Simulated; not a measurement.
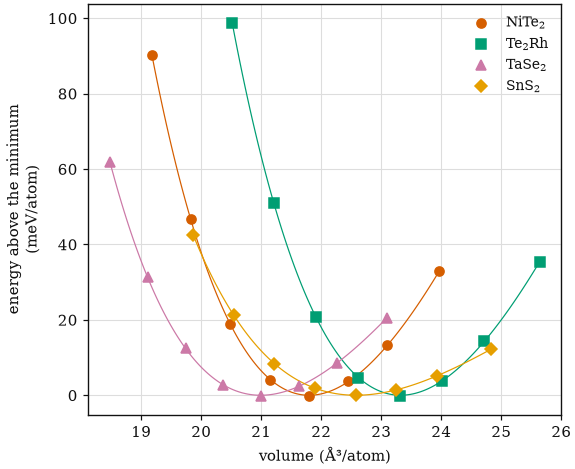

Calculation: third-order Birch-Murnaghan fit to density functional energies at scaled volumes of the given relaxed cell, shape and atoms relaxed at each volume (as far as symmetry leaves them free); energies count from the fitted minimum; plane waves with PAW datasets, Γ-centred k mesh. Level: PBE with D3(BJ), no spin polarisation.

wave cutoff 420 eV; occupations Gaussian.

Caption: Energy above the minimum against volume, with one curve for each compound, for NiTe₂, SnS₂, TaSe₂ and Te₂Rh (all in space group P-3m1 (No. 164)).

Settings that differ: NiTe2: k mesh 12×12×8, smearing width 0.1 eV; Te2Rh: k mesh 12×12×8, smearing width 0.1 eV; TaSe2: k mesh 15×15×8, smearing width 0.1 eV; SnS2: k mesh 9×9×6, smearing width 0.02 eV.

The fitted equilibrium volumes, smallest first, are TaSe₂ 20.99, NiTe₂ 21.80, SnS₂ 22.58, Te₂Rh 23.32 Å³/atom. The fitted bulk moduli, smallest first, are SnS₂ 25.9, TaSe₂ 43.5, NiTe₂ 64.2, Te₂Rh 65.1 GPa.

Caveats: no spin polarisation, a magnetic state may lie lower (NiTe2, TaSe2); odd k mesh can miss points on the zone edge (SnS2); pressure derivative unusual (TaSe2, SnS2).

Wall-clock times with 3 atoms in the input, where recorded: PBE+D3(BJ) fixed-volume relaxation (28 runs), 13 s to 1.7 min each; PBE+D3(BJ) cell relaxation (4 runs), 20 s to 1.8 min each. They ran on one thread of Arm Neoverse V1 or Arm Neoverse V2. Each time covers all that its run computed. The hosts were shared, so the times are rough. The program was a development build.
